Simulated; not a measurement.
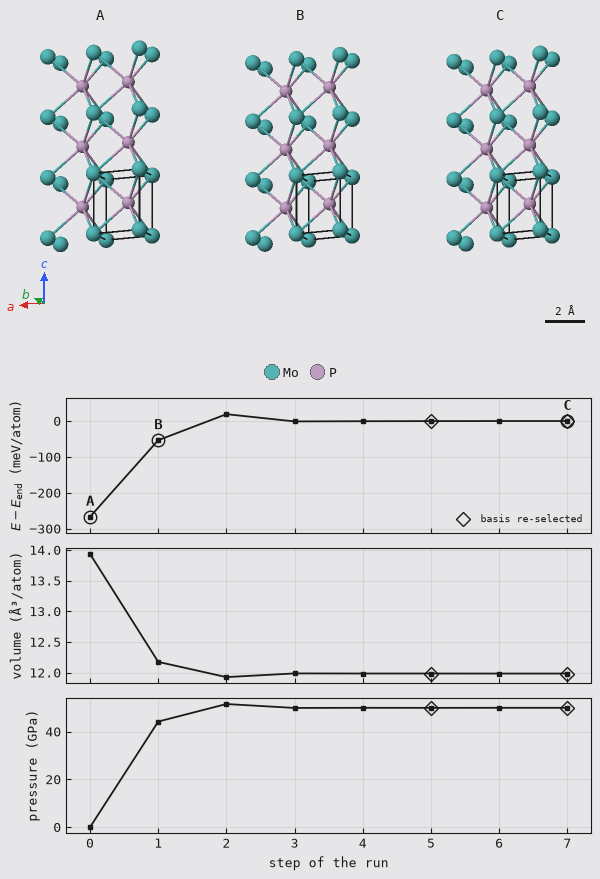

Frames of a relaxation of crystalline MoP (set up in P-6m2), marked on the history of the run. Style: ball-and-stick. Shown: the cell of the calculation, repeated 2 × 1 × 3 with one cell outlined, from a free direction.

Case: relaxed at 50 GPa.

The calculation used an electronic-structure code, DFT LDA, scalar-relativistic, plane waves, PAW. Settings: plane-wave cutoff 420 eV; k-point mesh 18 × 18 × 14; occupations fermi dirac; smearing width 0.15 eV; target pressure 50 GPa; no spin polarisation; cell and atoms relaxed; force threshold 0.001 eV/Å; at most 60 steps.

Describe the path.

After 5 accepted moves (7 points after the start) the energy has risen by 267 meV per atom. With the target pressure of 50 GPa, the enthalpy E + pV changes by −342 meV per atom. All forces vanish by symmetry, so only the cell relaxes. Pressure: 0.00 GPa at the start and 50.00 GPa at the end. The SCF was repeated twice at an unchanged geometry on a basis and grid sized afresh for the cell, which shifted the energy by 0.3 meV per atom at most. No atom moves by more than 0.005 Å relative to the cell. Cell: a = b 3.194 → 3.003 Å (−6.0 %), c 3.155 → 3.069 Å (−2.7 %). Volume −14.0 %. Some distances before and after: Mo–Mo 3.194 → 3.003 Å, Mo–P 2.427 → 2.315 Å, Mo–Mo 3.155 → 3.069 Å. The space group stays P-6m2 (No. 187). The run took 99 s on 1 thread of AMD EPYC 7R43 64-Core Processor (Zen 3) (shared host), peak memory 0.48 GiB. From step 0 to 1: volume −12.6 %, energy +213 meV per atom. From step 1 to 7: volume −1.6 %, energy +53.3 meV per atom.

| step | E − E(0), meV/atom | pressure, GPa | volume, Å³/atom | note |
| --- | --- | --- | --- | --- |
| 0 | 0.00 | 0.00 | 13.936 |  |
| 1 | 213.26 | 44.24 | 12.176 |  |
| 2 | 285.73 | 51.58 | 11.928 |  |
| 3 | 265.53 | 49.94 | 11.989 |  |
| 4 | 266.09 | 50.00 | 11.987 |  |
| 5 | 266.41 | 49.98 | 11.987 | same geometry, new basis |
| 6 | 266.59 | 50.00 | 11.986 |  |
| 7 | 266.59 | 50.00 | 11.986 | same geometry, new basis |
